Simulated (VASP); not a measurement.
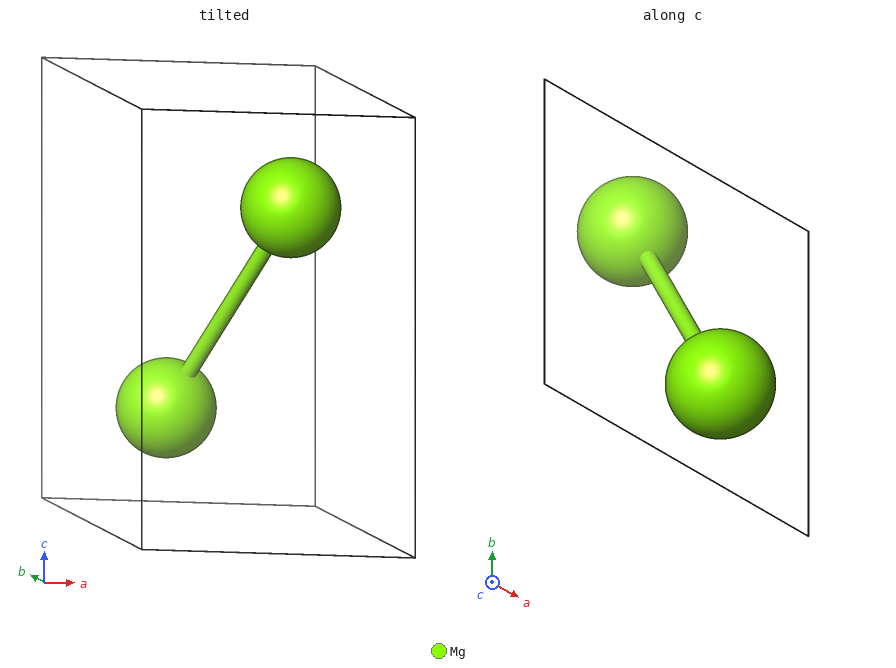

Mg, hexagonal close-packed (Mg type), space group P6₃/mmc (No. 194), a = 3.209 Å, b = 3.209 Å, c = 5.210 Å, α = 90.00°, β = 90.00°, γ = 120.00°. The structure above is drawn in ball-and-stick style and viewed slightly off an axis and along the c axis. Lines trace the edges of the conventional unit cell. This one geometry was run with nine functionals. The cell is a measured structure from the Crystallography Open Database.

Alike in all runs: VASP 6.6.1; VASP's PAW PBE potentials, release 64 (Mg); cutoff 520 eV; k mesh 10 × 10 × 5 on the run's cell of 2 atoms; occupations fermi-dirac, width 0.05 eV; no spin polarisation; no spin-orbit coupling. All runs are metallic. One further level, run on potentials with other valence shells, is left out.

| level | pressure (GPa) |
| --- | --- |
| r2SCAN | -1.3 |
| MS2 | -1.2 |
| PBEsol | -1.1 |
| TPSS | -0.7 |
| PW91 | -0.5 |
| rSCAN | ? |
| RPBE | 0.6 |
| LAK | -1.6 |
| revTPSS | -0.9 |

Fill in the row of rSCAN.

Answer. Pressure -1.2 GPa. That is level with MS2 in pressure.

Order the levels by the equilibrium volume that these pressures point to, smallest first.

Answer. LAK (-1.6 GPa), r2SCAN (-1.3 GPa), rSCAN and MS2 (-1.2 GPa), PBEsol (-1.1 GPa), revTPSS (-0.9 GPa), TPSS (-0.7 GPa), PW91 (-0.5 GPa), RPBE (0.6 GPa). A higher pressure at one volume points to a larger equilibrium volume, as long as the bulk moduli are alike; rows a few tenths of a GPa apart can't be told apart.

Caveat: rows whose functional differs from that of their potentials carry a shift in pressure and volume, which can reorder them.

Timing: 9 timed runs behind this (inputs of 2 atoms) took 17 s to 5 min of wall time each (median 59 s), on one MPI rank of various AMD EPYC and Intel Xeon processors. Among them: RPBE band structure, 17 s; PW91 band structure, 19 s; MS2 band structure, 55 s; revTPSS band structure, 67 s; rSCAN band structure, 3.5 min; TPSS band structure, 5 min. Launch command: `mpirun -np 1 vasp_std > vasp.out`. Each time covers all that its run computed. The hosts were shared, so the times are rough.
